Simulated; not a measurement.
**Si8TeO15 (cell with a defect): density, localisation and related maps**

Input file:

```
crystal:
  lattice:
    - [-4.9817508079, -4.9817508079, 0.0]
    - [-4.9817508079, 4.9817508079, 0.0]
    - [0.0, 0.0, -7.3354258847]
  atoms:
    - { symbol: Si, position: [0.5, 0.0, 0.5] }
    - { symbol: Si, position: [0.5, 0.5, 0.0] }
    - { symbol: Si, position: [1.0, 0.5, 0.5] }
    - { symbol: Si, position: [1.0, 1.0, 0.0] }
    - { symbol: Si, position: [0.25, 0.25, 0.25] }
    - { symbol: Si, position: [0.25, 0.75, 0.75] }
    - { symbol: Si, position: [0.75, 0.75, 0.25] }
    - { symbol: Si, position: [0.75, 0.25, 0.75] }
    - { symbol: Te, position: [0.3267857661, 0.0767857661, 0.375] }
    - { symbol: O, position: [0.3267857661, 0.5767857661, 0.875] }
    - { symbol: O, position: [0.8267857661, 0.5767857661, 0.375] }
    - { symbol: O, position: [0.8267857661, 0.0767857661, 0.875] }
    - { symbol: O, position: [0.0767857661, 0.1732142339, 0.125] }
    - { symbol: O, position: [0.0767857661, 0.6732142339, 0.625] }
    - { symbol: O, position: [0.5767857661, 0.6732142339, 0.125] }
    - { symbol: O, position: [0.5767857661, 0.1732142339, 0.625] }
    - { symbol: O, position: [0.4232142339, 0.3267857661, 0.125] }
    - { symbol: O, position: [0.4232142339, 0.8267857661, 0.625] }
    - { symbol: O, position: [0.9232142339, 0.8267857661, 0.125] }
    - { symbol: O, position: [0.9232142339, 0.3267857661, 0.625] }
    - { symbol: O, position: [0.1732142339, 0.4232142339, 0.375] }
    - { symbol: O, position: [0.1732142339, 0.9232142339, 0.875] }
    - { symbol: O, position: [0.6732142339, 0.9232142339, 0.375] }
    - { symbol: O, position: [0.6732142339, 0.4232142339, 0.875] }
  host:
    lattice:
      - [-2.490875404, 2.490875404, 3.6677129423]
      - [2.490875404, -2.490875404, 3.6677129423]
      - [2.490875404, 2.490875404, -3.6677129423]
    atoms:
      - { symbol: Si, position: [0.0, 0.0, 0.0] }
      - { symbol: Si, position: [0.75, 0.25, 0.5] }
      - { symbol: O, position: [0.375, 0.2214284677, 0.3464284677] }
      - { symbol: O, position: [0.9714284677, 0.625, 0.8464284677] }
      - { symbol: O, position: [0.7785715323, 0.125, 0.1535715323] }
      - { symbol: O, position: [0.875, 0.0285715323, 0.6535715323] }
basis:
  ecutwfc: 420
  xc_grid: 2
kpoints:
  mp_grid: { grid: [2, 2, 2], shift: [0.5, 0.5, 0.5] }
hamiltonian:
  xc: pbesol
scf:
  occupations: { method: gaussian, width: 0.02 }
output:
  forces: true
  stress: false
  eigenvalues: true
  charged_corrections:
    defect_position: [0.32678577, 0.07678577, 0.375]
    epsilon: [[3.8701, 0.0, 0.0], [0.0, 3.8701, 0.0], [0.0, 0.0, 4.095]]
  write_density: true
  write_potential: true
  elf: true
  volumetric_format: npy
relax:
  adjacent_minimum: "off"
  f_tol: 0.03
  max_steps: 40
```

Command:

```sh
dft run input.yaml --threads 8 --pin off --max-ram 16384MiB --backend cpu --events-out ev --progress --plain --runs-dir out
```

The fields are those of the run's last geometry, not of the input's.

Theory: DFT PBEsol, scalar-relativistic, plane waves, PAW.

The density is the valence pseudo-density of a PAW calculation; it isn't the true density close to the nuclei.

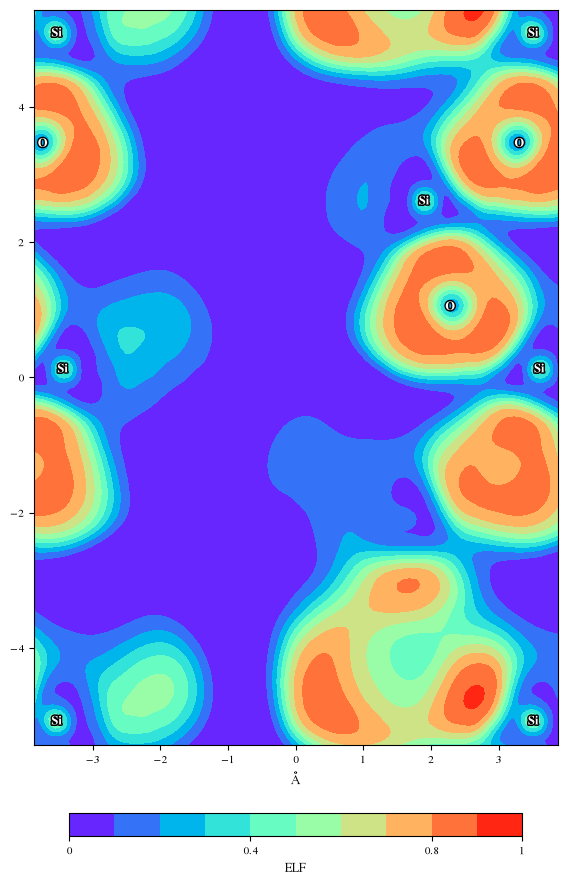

Figure 1. ELF on the (011) plane of the calculation cell.

Q: Describe what can be read from this map.

A:
- The section cuts through Si and O sites.
- Atoms just off the plane (Si, 0.3 Å away and O, 0.4 Å away) can leave unmarked features too.
- Si–O (1.62 Å): the ELF peaks at about 0.85 between the atoms; a short, strongly polar bond.
- Si–O (1.64 Å): the ELF peaks at about 0.85 between the atoms: a shared but strongly polarised pair.
- The ELF also peaks beside Te and O, away from the bonds: lone-pair regions.

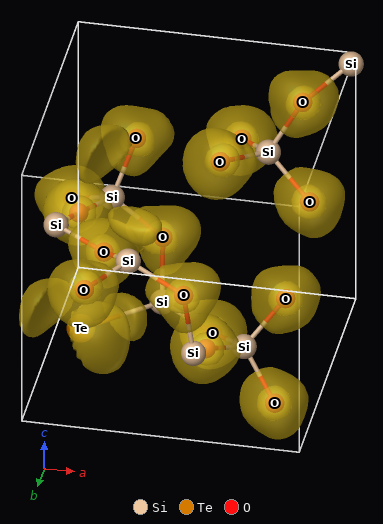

Figure 2. Isosurface of the ELF at 0.75 (yellow), seen at an oblique angle. Only the valence region is drawn (cores and ρ < 0.01 e/Å³ removed). Sticks mark near contacts.

Q: What do the ELF domains correspond to?

A: The surface consists of two regions between bonded Si–Te atoms (shared pairs), 15 regions on O in which the atom's valence shell and bonds are merged and two lobes on Te, pointing away from the bonds (lone pairs), counted in one cell of 24 atoms. Any copies at cell faces, edges or corners count once. Profiles from the grid: Si–O (1.60 Å): the ELF peaks at about 0.85 between the atoms: a polar covalent bond. Si–Te (2.42 Å): the ELF peaks at about 0.95 between the atoms (a covalent bond).

Q: Metal or insulator at this level of theory?

A: It is gapped, with a Kohn–Sham gap of 4.6 eV at the computed k-points, an upper bound to the gap of this method.

The PBEsol relaxation behind this (24 atoms in its input) took 34 s (wall time) on 8 threads of Arm Neoverse V1, with a peak memory of 0.83 GiB. The machine was shared with other jobs. The program was a development build.
